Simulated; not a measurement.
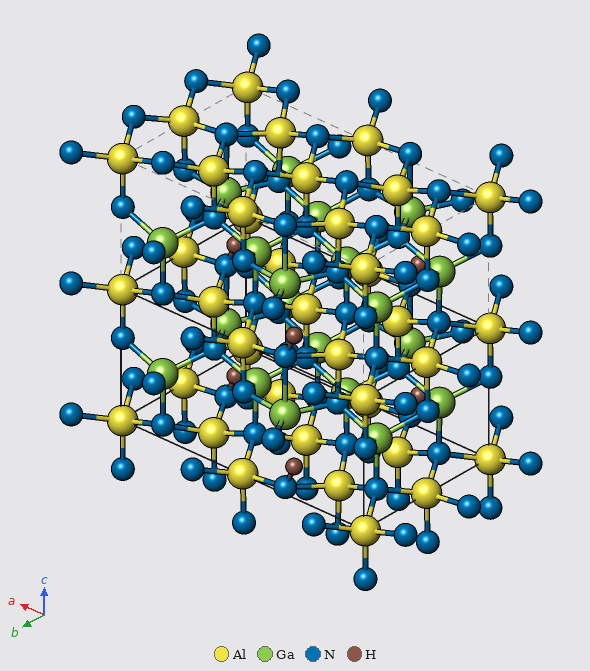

Drawn in the ball-and-stick manner and seen from a general direction. The solid frame is a single conventional unit cell within a 1×1×2 block. Some neighbours outside the box are added.

What is this?

- It has the composition Al4Ga4HN8.
- The symmetry is that of Cm (No. 8), on a base-centred monoclinic lattice.
- The cell comprises 2 formula units: 8 Al, 8 Ga, 2 H, 16 N.
- The Al atoms are each bonded to four N in a distorted tetrahedral arrangement. Ga bonds to four N. Each H atom is coordinated by one N.
- The coordination, counted out to bonding distance, is N 4 to 5 (mean 4.1).
- The bonds build a three-dimensional framework.

The model was built from a structure listed in the Materials Project, repeated into a supercell with a point defect put in. The atoms were relaxed in a fixed cell with DFT PBE, scalar-relativistic, plane waves, PAW.

Cost: the PBE relaxation behind this (17 atoms in its input) took 28 s on 4 threads of Arm Neoverse N1, with a peak memory of 0.45 GiB. The host was shared, so the time is rough. The program was a development build.
